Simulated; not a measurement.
# Li8PbO6: what the fields show

Input

```
crystal:
  lattice:
    - [2.771500257, 1.6001264194, 5.21]
    - [-2.771500257, 1.6001264194, 5.21]
    - [0.0, -3.2002528388, 5.21]
  atoms:
    - { symbol: Li, position: [0.6494, 0.6494, 0.6494] }
    - { symbol: Li, position: [0.3506, 0.3506, 0.3506] }
    - { symbol: Li, position: [0.8971, 0.5071, 0.2361] }
    - { symbol: Li, position: [0.5071, 0.2361, 0.8971] }
    - { symbol: Li, position: [0.2361, 0.8971, 0.5071] }
    - { symbol: Li, position: [0.1029, 0.4929, 0.7639] }
    - { symbol: Li, position: [0.4929, 0.7639, 0.1029] }
    - { symbol: Li, position: [0.7639, 0.1029, 0.4929] }
    - { symbol: Pb, position: [0.0, 0.0, 0.0] }
    - { symbol: O, position: [0.2435, 0.6025, 0.9035] }
    - { symbol: O, position: [0.6025, 0.9035, 0.2435] }
    - { symbol: O, position: [0.9035, 0.2435, 0.6025] }
    - { symbol: O, position: [0.7565, 0.3975, 0.0965] }
    - { symbol: O, position: [0.3975, 0.0965, 0.7565] }
    - { symbol: O, position: [0.0965, 0.7565, 0.3975] }
kpoints:
  mp_grid: { grid: [5, 5, 5] }
scf:
  occupations: { method: fermi_dirac, width: 0.02 }
hamiltonian:
  xc: pbe
  pseudopotentials: { kind: paw }
output:
  forces: true
  stress: true
  populations: true
  efg:
    quadrupole_moments_barn: { Li: -0.0401, O: -0.02558 }
    contact_densities: true
  write_density: true
  write_potential: true
  elf: true
  volumetric_format: npy
relax:
  f_tol: 0.02
  max_steps: 60
```

Run with:

```sh
dft run input.yaml --threads 1 --pin off --max-ram 2560MiB --backend cpu --events-out ev --progress --plain --runs-dir out
```

Below, planes, directions and counts refer to the conventional cell (a = 5.54 Å, b = 5.54 Å, c = 15.63 Å, α = 90.00°, β = 90.00°, γ = 120.00°).

The fields are those of the relaxed geometry.

Space group R-3; computed pressure about 3 GPa in this cell.

Level of theory: DFT, PBE, plane-wave PAW, default files, scalar-relativistic.

Core electrons are frozen (PAW), and the valence fields are smoothed inside the atomic spheres.

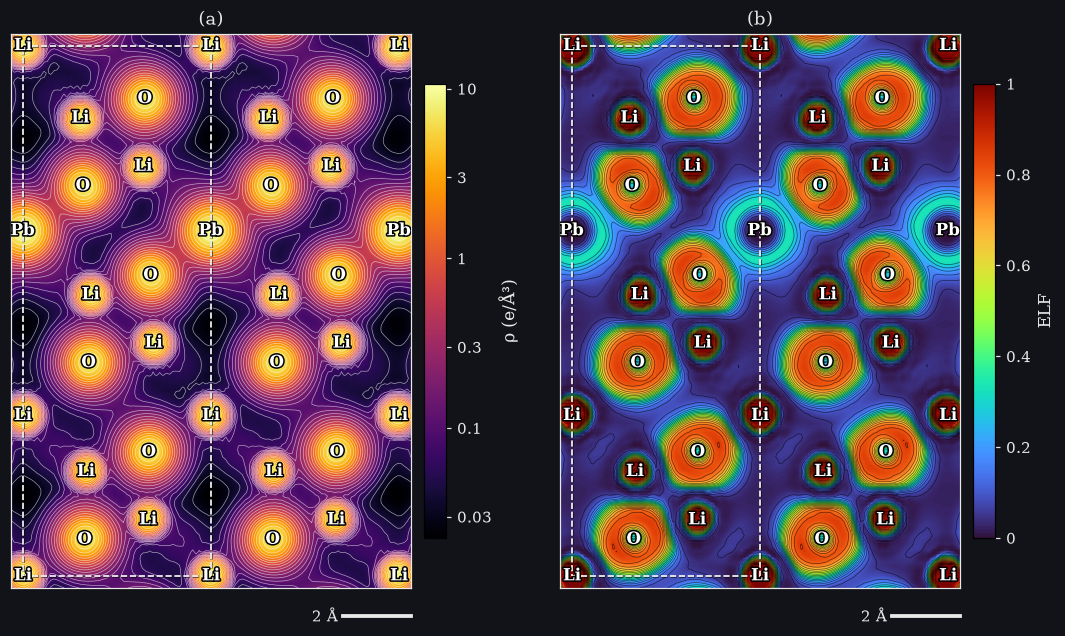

Figure 1. (a) valence pseudo-density; (b) ELF on the (010) plane of the conventional cell.

Interpret the plot.

The plane passes through Li, Pb and O nuclei.
Li–O (1.87 Å): ρ at the midpoint is about 0.44 e/Å³; the ELF peaks at about 0.80 in the valence shell of O, 0.6 Å from its nucleus, and falls to about 0.05 next to Li; an ionic contact with no shared pair.
Pb–O (2.21 Å): ρ at the midpoint is about 0.59 e/Å³; the ELF peaks at about 0.75 in the valence shell of O, 0.6 Å from its nucleus, and drops to about 0.20 between the two atoms.
Li–O (1.97 Å): ρ is about 0.38 e/Å³ halfway; the ELF peaks at about 0.85 in the valence shell of O, 0.6 Å from its nucleus, and falls to about 0.05 next to Li: a largely ionic contact.
Li–O (2.12 Å): ρ at the midpoint is about 0.27 e/Å³; the ELF peaks at about 0.85 in the valence shell of O, 0.6 Å from its nucleus, and falls to about 0 next to Li: an ionic contact with no shared pair.
Between the atoms the lowest density in this plane is 0.02 e/Å³.
The features right at Li lie inside the PAW spheres, where the map follows smoothed inner orbitals and isn't to be read closely.

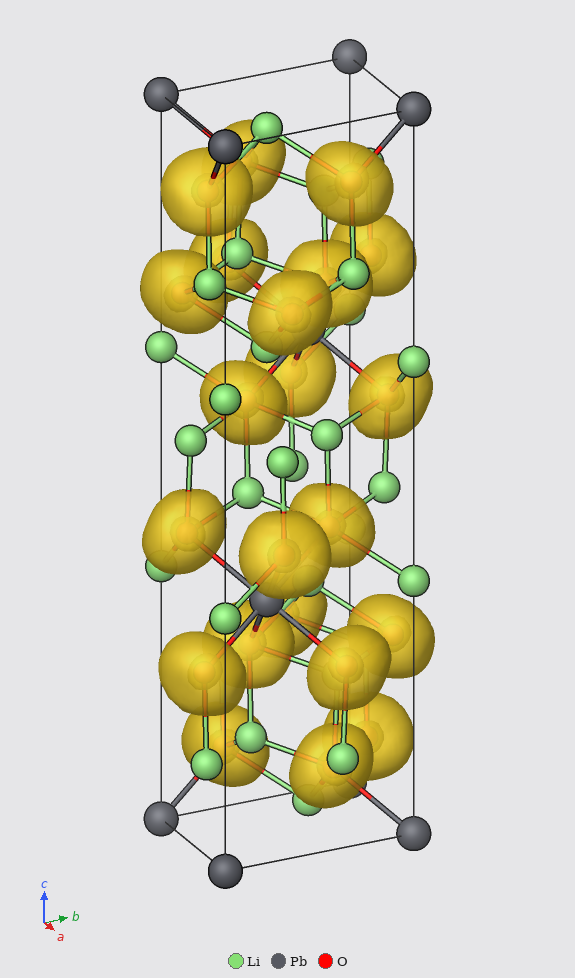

Figure 2. Isosurface of the ELF at 0.7 (yellow), seen slightly off an axis. Only the valence region is drawn (cores and ρ < 0.01 e/Å³ removed). Sticks mark near contacts.

Describe the localisation domains.

At this value the surface marks out 18 regions wrapped around O (the valence shell of each), counted in one cell of 45 atoms. Regions shared between cells count once.

Does the calculation give a band gap?

It is gapped, with a Kohn–Sham gap of 2.5 eV at the computed k-points (the band edges may lie off the mesh, which would make the gap smaller).

Time and hardware: the run behind this (15 atoms in its input) took 31 s (wall time) on one thread of Intel Xeon Platinum 8488C (Sapphire Rapids). The host was shared, and the program was a development build.
